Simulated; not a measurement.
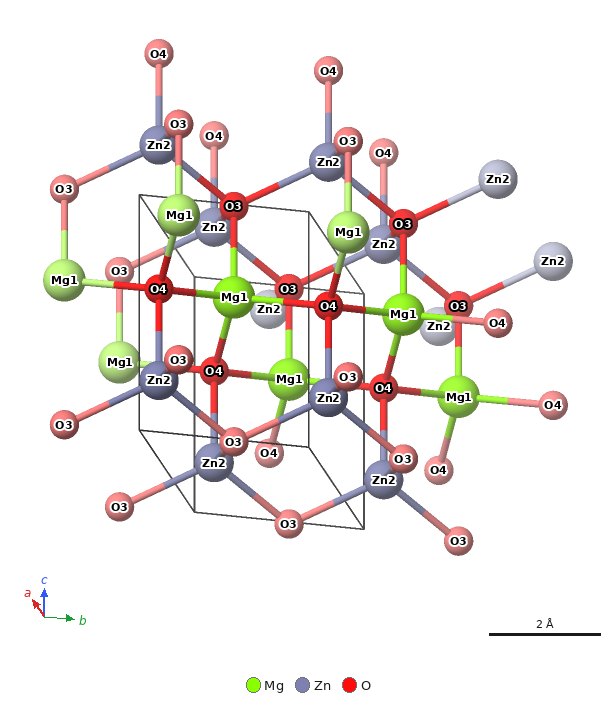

The structure (ball-and-stick view of the cell of the calculation, repeated 2 × 2 × 1, seen at an oblique angle; neighbours outside the cell are drawn fainter; atoms are numbered from 1 in the order of the input). Near neighbours in the crystal (not all of them lie inside the picture): Mg has 4 O at 1.88 to 1.90 Å; Zn has 4 O at 1.90 to 1.91 Å; O has 1 Mg at 1.90 Å and 3 Zn at 1.90 Å; O has 3 Mg at 1.88 Å and 1 Zn at 1.91 Å.

Band-structure calculation of MgZnO2

System: MgZnO2 (4 atoms in the cell).
Method: DFT, PBE, plane waves, PAW, no spin polarisation.

The structure derives from a Materials Project entry. The geometry comes from this level: r2SCAN (a point of a series of strains). It belongs to a series of runs on one base structure; here: hydrostatic strain -4.0%. Figures and captions count atoms from 1; the log counts them from 0 in places.

**Input**
```yaml
crystal:
  lattice:
    - [3.1309199423, 0.0, 0.0]
    - [-1.5654599712, 2.7114562073, 0.0]
    - [0.0, 0.0, 4.9250030203]
  atoms:
    - { symbol: Mg, position: [0.3333333333, 0.6666666667, 0.4961095203] }
    - { symbol: Zn, position: [0.6666666667, 0.3333333333, 0.0025550589] }
    - { symbol: O, position: [0.3333333333, 0.6666666667, 0.8823013427] }
    - { symbol: O, position: [0.6666666667, 0.3333333333, 0.3910340783] }
kpoints:
  mp_grid: { grid: [12, 12, 6] }
  band_path:
    path:
      - [0.0, 0.0, 0.0]
      - [0.5, 0.0, 0.0]
      - [0.3333333333, 0.3333333333, 0.0]
      - [0.0, 0.0, 0.5]
      - [0.5, 0.0, 0.5]
      - [0.3333333333, 0.3333333333, 0.5]
    npoints: 1
hamiltonian:
  xc: pbe
scf:
  occupations: { method: fermi_dirac, width: 0.02 }
  n_extra_bands: 5
output:
  forces: true
  stress: true
  eigenvalues: true
  write_density: true
  write_potential: true
  elf: true
  volumetric_format: npy
```

Hardware: 4 threads of Arm Neoverse V1, 24 GiB of memory available, shared host.

Launch command:
```bash
dft run input.yaml --threads 4 --pin off --max-ram 4608MiB --backend cpu --events-out ev --progress --plain --runs-dir out
```

**Output**
```
scf.n_extra_bands = 5 over 17 filled bands (N_el = 34.0): the run solves 22 bands
Engine: dft, aarch64-unknown-linux-gnu
Pseudopotentials: kind: paw
Pseudopotential: Mg, paw, valence charge 10, recommended cutoff 420 eV (normal), Mg.paw
Pseudopotential: Zn, paw, valence charge 12, recommended cutoff 420 eV (normal), Zn.paw
Pseudopotential: O, paw, valence charge 6, recommended cutoff 420 eV (normal), O.paw
Functional definition: PBE
  parameter kappa = 0.804
  parameter beta = 0.06672455060314922
  exchange = pbe_x(kappa = kappa, mu = beta*pi^2/3)
  correlation = pbe_c(beta = beta)
Crystal: 4 atoms, lattice volume = 41.810 Å³
Basis set: ecut = 420 eV, 809 PW (Γ), exchange–correlation on 48×48×72 points (8 copies of the dense FFT grid, shifted against one another)
Bands: 22, of which v1, the nominal top of the filled ones, is band 17 counted from 1 (16 counted from 0)
Symmetry: 6 space group operations
Space group: P3m1 (ITA 156), of the structure as read, at distance tolerance 3.5e-5 Å
k-points: 100 of 864 (time reversal used)
Non-local potential: Mg, projectors of the file, l = 0: 3, l = 1: 2, l = 2: 1
Non-local potential: Zn, projectors of the file, l = 0: 2, l = 1: 2, l = 2: 3, l = 3: 1
Non-local potential: O, projectors of the file, l = 0: 2, l = 1: 2, l = 2: 1
PAW form: soft (Blöchl's): semilocal exchange-correlation on the pseudo side does not see the compensation charge
PAW one-centre angular grid: Mg, 110 points (default); XC on 64 Gauss nodes
PAW one-centre angular grid: Zn, 590 points (default); XC on 64 Gauss nodes
PAW one-centre angular grid: O, 110 points (default); XC on 64 Gauss nodes
Initial density: superposition of atomic densities (neutral atoms: chi_scale 0, normalization atom), corrected by the library's trained network
Initial wavefunctions: pseudopotential atomic-orbital guess
Functional: x = pbe(κ = 0.804, μ = 0.2195149727645171), c = pbe(β = 0.06672455060314922)
SCF iter   1: F=—  HF=-6380.344664 eV  |F-HF|=—  |Δ(HF+E_count)|=         —  Δρ=1.53e-3  dr2=8.68e-4  ethr=1.77e-3  ⟨swp⟩=6.2  Hψ=10837  notcnv=0
preconditioner: auto → none  [insulator: Δε(μ)=2.130 eV  Ē_g=14.981 eV  σ=0.020 eV  W_gap=1.00  n_scr=10 (ndim 8)  ℏωp=29.3 eV  f_vac=0.023  D(μ)=0.00/eV (n_scr^D=0)  ε∞_Penn≈4.8]
SCF iter   2: F=—  HF=-6380.344365 eV  |F-HF|=—  |Δ(HF+E_count)|=   2.99e-4  Δρ=1.20e-3  dr2=3.76e-4  ethr=2.55e-6  ⟨swp⟩=2.0  Hψ=5011  notcnv=0  defer=100
SCF iter   3: F=—  HF=-6380.344274 eV  |F-HF|=—  |Δ(HF+E_count)|=   9.10e-5  Δρ=4.18e-4  dr2=3.30e-5  ethr=1.11e-6  ⟨swp⟩=2.0  Hψ=3297  notcnv=0  defer=100
SCF iter   4: F=—  HF=-6380.344373 eV  |F-HF|=—  |Δ(HF+E_count)|=   9.88e-5  Δρ=1.61e-4  dr2=7.12e-6  ethr=9.70e-8  ⟨swp⟩=2.0  Hψ=3784  notcnv=0  defer=100
SCF iter   5: F=—  HF=-6380.344373 eV  |F-HF|=—  |Δ(HF+E_count)|=   5.74e-7  Δρ=4.56e-5  dr2=4.72e-7  ethr=2.09e-8  ⟨swp⟩=2.0  Hψ=3385  notcnv=0  defer=100
SCF iter   6: F=-6380.344373 eV  HF=-6380.344373 eV  |F-HF|=8.71e-8  |Δ(HF+E_count)|=   1.62e-7  Δρ=1.71e-5  dr2=5.20e-8  ethr=2.94e-10  ⟨swp⟩=11.0  Hψ=16433  notcnv=0
SCF 1 converged in 6 iterations: F = -6380.344373 eV  dr2 = 5.20e-8
  greatest PAW one-centre occupation: 1.000 electrons in one spin orbital (limit 2), on the Mg atom at site 0 (counted from 0), in its partial waves of l = 1
```

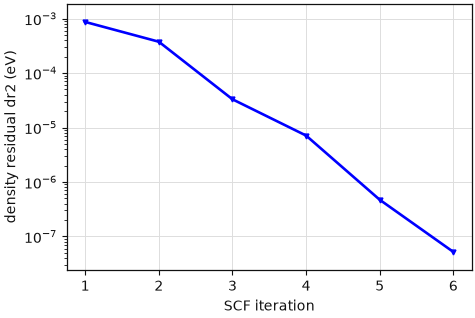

Convergence of the self-consistent field: density residual dr2 against the SCF iteration. The residual falls at every step.

```
NSCF: frozen V_eff on 6 k-points
SCF converged after 6 iterations
Free energy (F): -6380.344373 eV
Harris-Foulkes:  -6380.344373 eV  (|F-HF|=8.71e-8)
Internal energy: -6380.344373 eV  (E = F + TS)
E sigma→0 (E₀):  -6380.344373 eV
Fermi energy:    9.196099 eV
--- Per-component energies (eV) ---
  E_band       = -251.863176
  E_kinetic    = 567.772810
  E_local      = -3711.649613  (includes V_loc(G=0)·N_el)
  E_nonlocal   = 811.356477
  E_hartree    = 1431.179939
  E_xc         = -317.212728
  E_vxc        = -282.458637  (∫ρ·V_xc dr)
  E_paw        = -2439.286690  (= ΣΔE_a)
  E_vpaw       = -499.241151  (= ΣTr[D̂ρ^β])
  E_aug_tail   = 0.004620  (compensation charges beyond the density's cutoff)
  E_ewald      = -2722.509187
  E_smearing   = -0.000000  (= −TS)
  E_closure    = -0.000000  (closes the sum)
  Σ components = -6380.344373   (vs F -6380.344373, Δ=0.00e0)
--- Forces (eV/Å), atoms counted from 1 ---
  atom   1  Mg    -0.00000000     0.00000000    -0.02957897
  atom   2  Zn     0.00000000    -0.00000000     0.01192085
  atom   3  O     -0.00000000    -0.00000000    -0.07358533
  atom   4  O      0.00000000    -0.00000000     0.09106706
  max |Σ_I F_I| component: 1.76e-4 eV/Å
--- Stress (GPa, compression-positive) ---
       27.875440      -0.000000       0.000000
       -0.000000      27.875440       0.000000
        0.000000       0.000000      25.531623
  P = ⅓ Tr σ = 27.0942 GPa (270.942 kbar)
--- Band table (eV; the first three rows and the last of 100) ---
  k-point 0: bands = ["-64.2646", "-31.0510", "-31.0053", "-31.0053", "-10.1934", "-9.0970", "2.3263", "2.3263", "2.4971", "3.2950", "3.7401", "3.7401", "6.3818", "6.3818", "7.7651", "8.1206", "8.1206", "10.2388", "15.5374", "17.7009", "22.2261", "22.2261"]
  k-point 1: bands = ["-64.2646", "-31.0511", "-31.0053", "-31.0053", "-10.1398", "-9.1596", "2.3252", "2.3252", "2.3995", "3.4676", "3.7319", "3.7319", "6.4069", "6.4069", "7.4402", "8.1077", "8.1077", "10.7277", "15.1439", "18.0889", "22.1258", "22.1258"]
  k-point 2: bands = ["-64.2646", "-31.0513", "-31.0053", "-31.0053", "-10.0047", "-9.3125", "2.2701", "2.3235", "2.3235", "3.7161", "3.7161", "3.7600", "6.4591", "6.4591", "6.9347", "8.0816", "8.0816", "11.7224", "14.2931", "18.9898", "21.7840", "21.9584"]
  k-point 99: bands = ["-64.2606", "-31.0510", "-31.0436", "-31.0345", "-9.2482", "-8.7846", "2.4286", "2.6928", "2.7924", "3.2329", "3.6766", "4.1593", "4.2884", "5.2182", "5.7212", "6.6080", "7.1295", "16.1281", "16.6912", "17.3053", "17.4401", "18.1972"]
```

**File bands.tsv**
```
# k_distance	band_0	band_1	band_2	band_3	band_4	band_5	band_6	band_7	band_8	band_9	band_10	band_11	band_12	band_13	band_14	band_15	band_16	band_17	band_18	band_19	band_20	band_21
# fermi_ev = 9.196099
# lock_threshold_ev = 1e-6
# [0, 0, 0] at k_distance = 0.000000
# [0.5, 0, 0] at k_distance = 1.158637
# [0.3333333333, 0.3333333333, 0] at k_distance = 1.827576
# [0, 0, 0.5] at k_distance = 3.309742
# [0.5, 0, 0.5] at k_distance = 4.468379
# [0.3333333333, 0.3333333333, 0.5] at k_distance = 5.137318
# levels_relative_to = fermi_ev
# free_energy_ev = -6380.344373
# largest_residual_norms_ev = 4.706e-4 3.545e-4 2.555e-4 2.785e-4 1.788e-3 1.956e-3 4.232e-4 6.258e-4 1.166e-3 6.787e-4 8.831e-4 8.761e-4 7.335e-4 1.558e-3 1.303e-3 1.165e-3 1.165e-3 1.076e-3 4.465e-4 4.465e-4 9.640e-4 9.619e-4
0.000000	-73.460665	-40.247133	-40.201370	-40.201370	-19.389539	-18.293128	-6.869795	-6.869795	-6.698970	-5.901089	-5.456026	-5.456026	-2.814319	-2.814319	-1.430954	-1.075458	-1.075458	1.042674	6.341318	8.504804	13.030009	13.030009
1.158637	-73.457111	-40.256204	-40.240288	-40.213249	-18.570897	-18.024215	-7.120712	-6.335690	-6.210556	-5.733282	-5.344234	-5.332151	-4.259803	-3.977380	-3.520709	-2.656267	-2.063321	6.034518	6.521618	6.950068	9.479080	11.777040
1.827576	-73.456666	-40.247094	-40.239543	-40.230570	-18.457597	-18.003098	-6.657422	-6.200354	-6.157647	-5.615455	-5.279630	-5.256628	-5.205889	-3.835972	-3.471185	-2.986687	-2.975601	6.722224	7.308913	7.836993	8.691966	10.840554
3.309742	-73.460664	-40.247464	-40.201365	-40.201365	-19.103703	-18.614631	-6.973845	-6.873461	-6.873461	-5.487750	-5.487750	-5.297943	-2.710721	-2.710721	-2.482278	-1.128287	-1.128287	3.277163	4.405040	10.894803	11.202469	12.690776
4.468379	-73.457111	-40.256175	-40.240504	-40.213247	-18.515339	-18.049965	-7.312955	-6.551465	-6.369300	-6.118190	-5.343732	-5.319335	-4.316726	-3.231185	-3.176990	-2.345339	-2.012564	5.338160	5.696412	8.546839	9.619048	10.917634
5.137318	-73.456666	-40.247060	-40.239744	-40.230567	-18.444322	-17.980707	-6.767504	-6.503291	-6.403662	-5.963222	-5.519524	-5.036756	-4.907749	-3.977880	-3.474936	-2.588055	-2.066602	6.931980	7.495083	8.109201	8.243980	9.001069
```

**File v_z.tsv**
```
# z_ang	v_es[eV]	v_tot[eV]
# format = dft-planar-average/11
# xc	pbe
# density_cutoff_ev	1680
# datasets	Mg=:simpson_from_first_knot:soft	Zn=:simpson_from_first_knot:soft	O=:simpson_from_first_knot:soft
# lattice	3.130919942	0.000000000	0.000000000
# lattice	-1.565459971	2.711456207	0.000000000
# lattice	0.000000000	0.000000000	4.925003020
# sites	4
# site	12	-0.000000000	1.807637472	2.443340886
# site	30	1.565459971	0.903818736	0.012583673
# site	8	-0.000000000	1.807637472	4.345336778
# site	8	1.565459971	0.903818736	1.925844017
0.000000	-1.323929e0	-1.541215e1
0.136806	1.824553e-1	-1.311092e1
0.273611	1.405333e0	-1.087735e1
0.410417	2.947689e0	-8.110152e0
0.547223	4.791273e0	-4.960287e0
0.684028	6.792443e0	-1.725028e0
0.820834	8.714654e0	8.134292e-1
0.957639	1.005903e1	2.156471e0
1.094445	1.056168e1	2.528648e0
1.231251	1.027612e1	1.732196e0
1.368056	8.708791e0	-5.594869e-1
1.504862	6.443877e0	-3.655984e0
1.641668	4.075709e0	-6.893544e0
1.778473	1.602695e0	-1.012919e1
1.915279	-8.561021e-1	-1.325161e1
2.052085	-3.049646e0	-1.578218e1
2.188890	-4.503948e0	-1.722367e1
2.325696	-4.821563e0	-1.715757e1
2.462502	-3.682453e0	-1.533087e1
2.599307	-1.405698e0	-1.210920e1
2.736113	1.064307e0	-8.574667e0
2.872918	3.691218e0	-4.847109e0
3.009724	6.214254e0	-1.301162e0
3.146530	8.117663e0	1.130151e0
3.283335	9.413034e0	2.341825e0
3.420141	1.021450e1	2.718759e0
3.556947	1.068167e1	2.610880e0
3.693752	1.023592e1	1.327881e0
3.830558	8.545658e0	-1.390772e0
3.967364	6.319210e0	-4.650806e0
4.104169	3.565109e0	-8.322526e0
4.240975	6.576633e-1	-1.206861e1
4.377780	-1.627554e0	-1.518009e1
4.514586	-2.934788e0	-1.717230e1
4.651392	-3.242000e0	-1.783887e1
4.788197	-2.685996e0	-1.723137e1
```

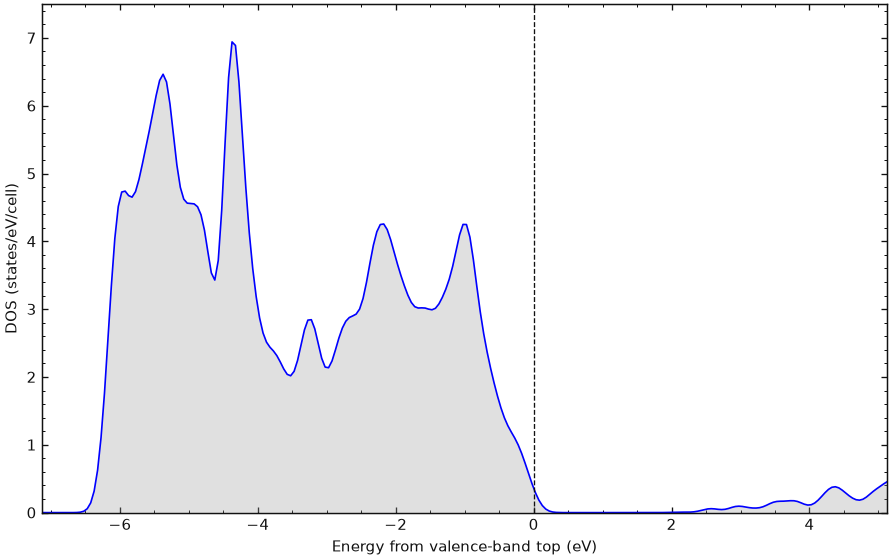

Density of states (the curve is built from the levels of the k mesh with Gaussians 0.3 eV wide, which also blur the band edges), with energies from the valence-band top. There is a gap of 2.12 eV on the k-point mesh. Small ripples come from the finite k-point mesh.

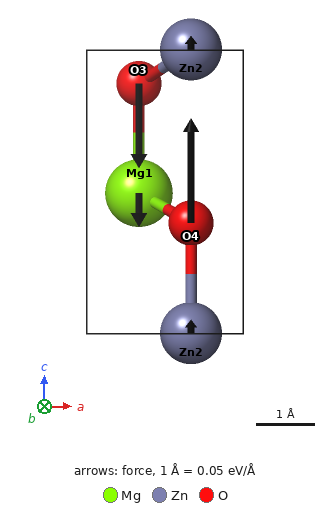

Forces on the atoms as black arrows (ball-and-stick view of the cell of the calculation, along the b axis; atoms are numbered from 1 in the order of the input). The largest act on O4 (0.09 eV/Å); O3 (0.07 eV/Å); Mg1 (0.03 eV/Å). The geometry is not a stationary point of this energy.

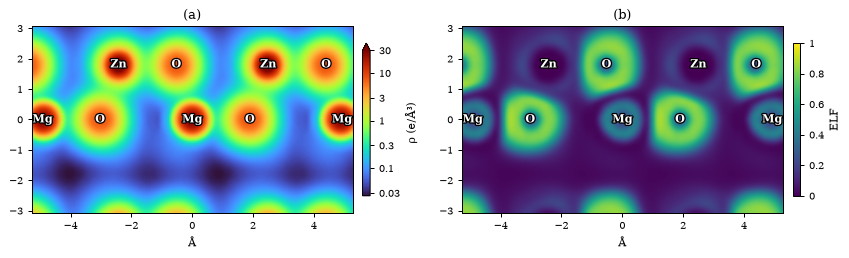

(a) valence pseudo-density; (b) ELF on the (110) plane of the conventional cell. Mg–O (1.88 Å): ρ is about 0.55 e/Å³ halfway; the ELF is about 0.35 at the midpoint. Zn–O (1.90 Å): the density is about 0.7 e/Å³ at the midpoint; the ELF is about 0.25 at the midpoint. Away from the nuclei the density in this plane falls to 0.03 e/Å³ at its lowest. In a PAW calculation such maps are meaningful between the atoms, not at the nuclei.

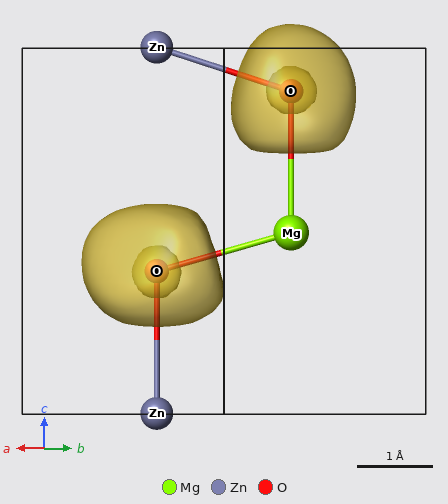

Isosurface of the electron localisation function at 0.65 (yellow), seen along [110]. Core shells and regions of very low density are left out. Sticks mark near contacts. The outline is the cell set on symmetry axes. Along the contacts the grid gives the following. Mg–O (1.88 Å): the ELF is about 0.35 at the midpoint. Zn–O (1.90 Å): the ELF is about 0.25 at the midpoint.

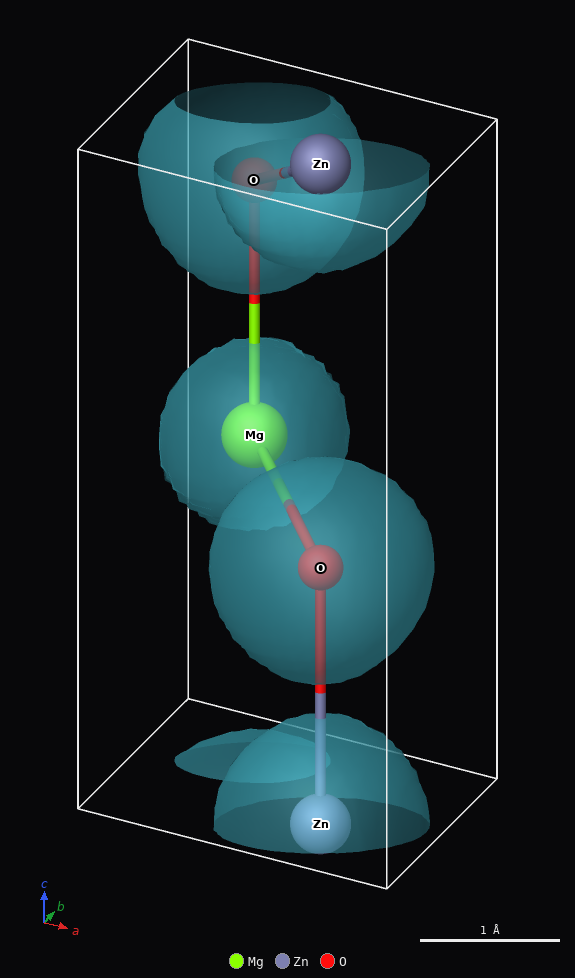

Isosurface of the valence charge density (pseudo) at 0.8 e/Å³ (cyan), seen slightly off an axis. Sticks mark near contacts. The outline is the cell set on symmetry axes. At this value the density breaks into separate islands; it holds about 80 % of the electrons treated as valence (semicore included). It is pinched off along the Mg–O (1.88 Å) and Zn–O (1.90 Å) contacts. On the grid the lowest density along these lines, outside the cores, is 0.46 e/Å³ (Mg–O, 1.88 Å) and 0.69 e/Å³ (Zn–O, 1.90 Å).

**Results in brief**

- outcome: converged
- space group (tolerance 0.01 Å): P3m1 (156)
- electrons treated: 34
- free energy: −6380.3444 eV
- Fermi energy: 9.196 eV
- gap on the k-point mesh: 2.12 eV
- pressure: 27.09 GPa
- largest force (length of the vector): 0.091 eV/Å
- wall time: 3.2 s (CPU time 12 s)
- peak memory: 0.42 GiB

**Remarks**

The cell is under a pressure of 27 GPa at this level, so it is not at its volume of zero pressure.
